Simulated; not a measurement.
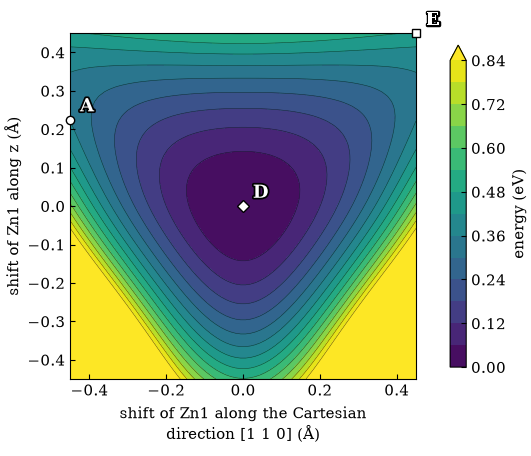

ZnS (F-43m, No. 216; 2 atoms in the cell). 
- Atom Zn1 is moved over a plane while all other atoms and the cell stay fixed (its periodic images move with it) (x, y and z along the cube axes).
- First axis: shift of Zn1 along the Cartesian direction [1 1 0]. Second axis: shift of Zn1 along z.
- The grid has 5 × 5 points; 13 points were computed and 12 follow by symmetry.
- Points are written as (first, second).
- All energies are given in eV per cell relative to the lowest grid point.
- The reference cell is the one listed in the database, not relaxed at this level.
- The calculation used DFT PBE, scalar-relativistic, plane waves, PAW. Settings: cutoff 420 eV, k-mesh 10×10×10, gaussian smearing 0.05 eV, no spin polarisation.

The picture shows filled contours, one colour for all values above the top of the scale, lettered points. Between grid points the surface is interpolated.

Rank the lettered points by energy, lowest first.

D (0.00 eV), A (0.36 eV), E (0.47 eV).
